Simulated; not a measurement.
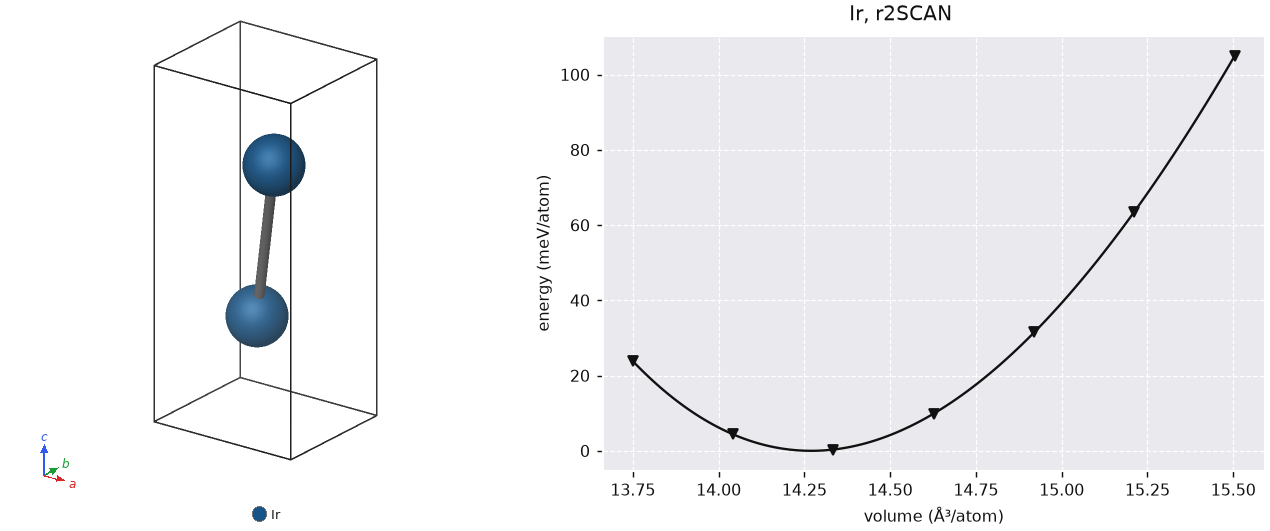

The picture above shows the energy against volume for Ir, space group P6_3/mmc (No. 194). The conventional cell is drawn beside the plot.

Structure:
```cif
data_structure
_symmetry_space_group_name_H-M 'P 1'
_symmetry_Int_Tables_number 1
_cell_length_a 2.7514
_cell_length_b 2.7514
_cell_length_c 4.4623
_cell_angle_alpha 90.000
_cell_angle_beta 90.000
_cell_angle_gamma 120.000
_cell_volume 29.25
loop_
_atom_site_label
_atom_site_type_symbol
_atom_site_fract_x
_atom_site_fract_y
_atom_site_fract_z
_atom_site_occupancy
Ir1 Ir 0.33333 0.66667 0.25000 1
Ir2 Ir 0.66667 0.33333 0.75000 1
```

Calculation: plane-wave DFT, no spin polarisation; energies at scaled volumes of the given cell, shape and fractions fixed, counted from the fit's minimum, third-order Birch-Murnaghan fit. Level: r2SCAN.

k mesh 11×11×6; occupations Fermi–Dirac; smearing width 0.05 eV; potentials built-in PAW; wave cutoff 500 eV; density cutoff 2000 eV.

This calculation gives: equilibrium volume 14.27 Å³/atom and bulk modulus 374 GPa.

Now the level changes from r2SCAN to LDA. The second calculation uses wave cutoff 420.0 eV. How do these quantities change?

The equilibrium volume falls from 14.27 to 13.91 Å³/atom (−2.5 %) and the bulk modulus rises from 374 to 402 GPa (+7.5 %).

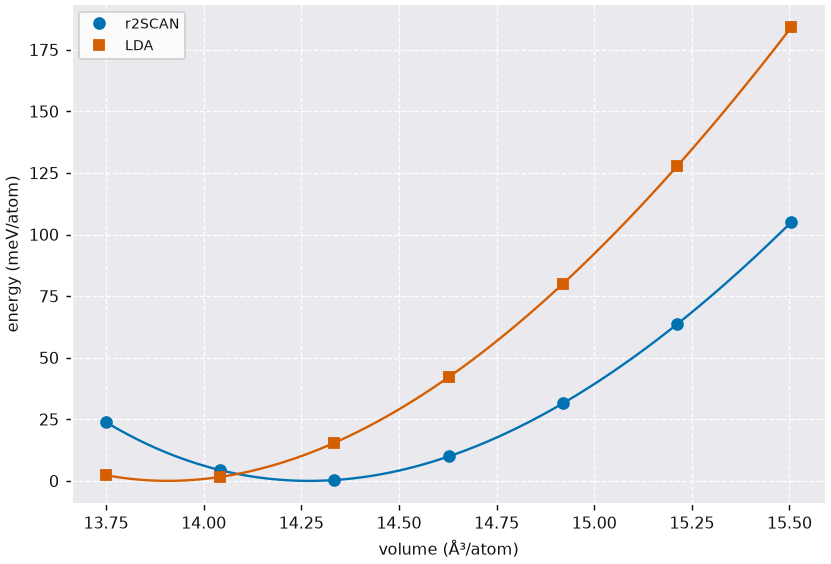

The two results together.

For both, limits of the calculation: the atomic fractions, and in a volume scan the shape, are frozen while scaling, which makes layered, chain and framework solids too stiff.

V0 and the bulk modulus come from third-order Birch–Murnaghan fits.

Wall times with 2 atoms in the input: LDA single point (7 runs), 1.6 to 2.3 s each on one thread; r2SCAN single point (7 runs), 2.1 to 3.7 s each on 2 threads; LDA equation of state, 13 s on one thread; r2SCAN equation of state, 21 s on 2 threads. They ran on Intel Xeon Platinum 8488C (Sapphire Rapids) or Intel Xeon at 2.3 GHz. This isn't a like-for-like benchmark. The hosts were shared, so the times are rough. The program was a development build.
